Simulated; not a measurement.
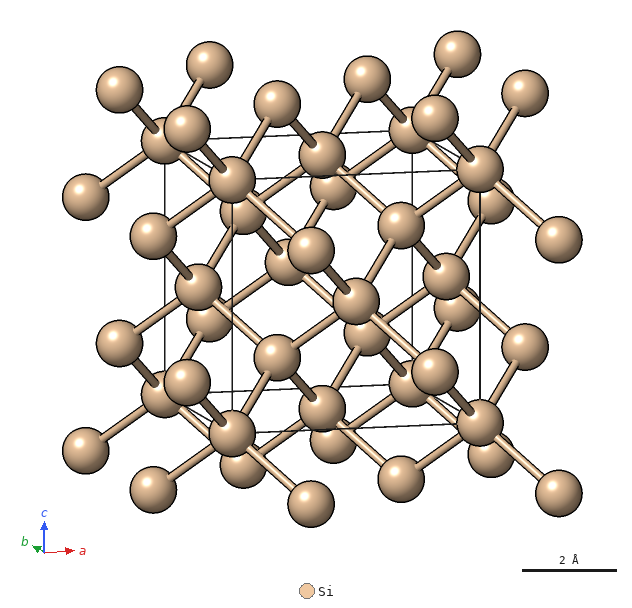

Ball-and-stick representation of a periodic structure, projected slightly off an axis. Lines trace the edges of the conventional unit cell. Bonded neighbours in the next cells are drawn too.

Si, diamond, space group Fd-3m (No. 227), a = 5.470 Å, b = 5.470 Å, c = 5.470 Å, α = 90.00°, β = 90.00°, γ = 90.00°. It derives from a structure as deposited in the Crystallography Open Database. Earlier steps of the study may have refined or changed the cell and positions. An electronic-structure calculation with the program was run on it.

This one geometry was computed with an electronic-structure code (DFT, plane waves, PAW) at three levels of theory: r2SCAN, PBEsol and PBE.

Which level gives the highest pressure at this volume, and what does that say about its equilibrium volume?

Highest: PBE (0.0 GPa), which points to the largest equilibrium volume. Lowest, with the smallest volume: r2SCAN (-1.3 GPa) and PBEsol (-1.8 GPa). Levels within 0.5 GPa of each other can't be told apart.

How does the band gap change with the level of theory?

PBEsol: a gap of 0.50 eV, indirect; PBE: a gap of 0.61 eV, indirect; r2SCAN: a gap of 0.80 eV, indirect.

Collect the results in a table.

| level | cutoff (eV) | k-mesh of the run's cell | gap (eV) | pressure (GPa) |
| --- | --- | --- | --- | --- |
| r2SCAN | 500 | 10×10×10 | 0.80 | -1.3 |
| PBEsol | 420 | 10×10×10 | 0.50 | -1.8 |
| PBE | 420 | 10×10×10 | 0.61 | 0.0 |

Gaps are taken on the k-mesh or band path of each run.

Wall-clock times with 2 atoms in the input: PBE single point, 23 s; PBEsol single point, 23 s; r2SCAN single point, 26 s. They ran on one thread of Arm Neoverse V2. Launch command: `dft run input.yaml --threads 1 --pin off --max-ram 2560MiB --backend cpu --events-out ev --progress --plain --runs-dir out`. The times give a sense of scale, and aren't a controlled comparison. The hosts were shared, and the program was a development build.
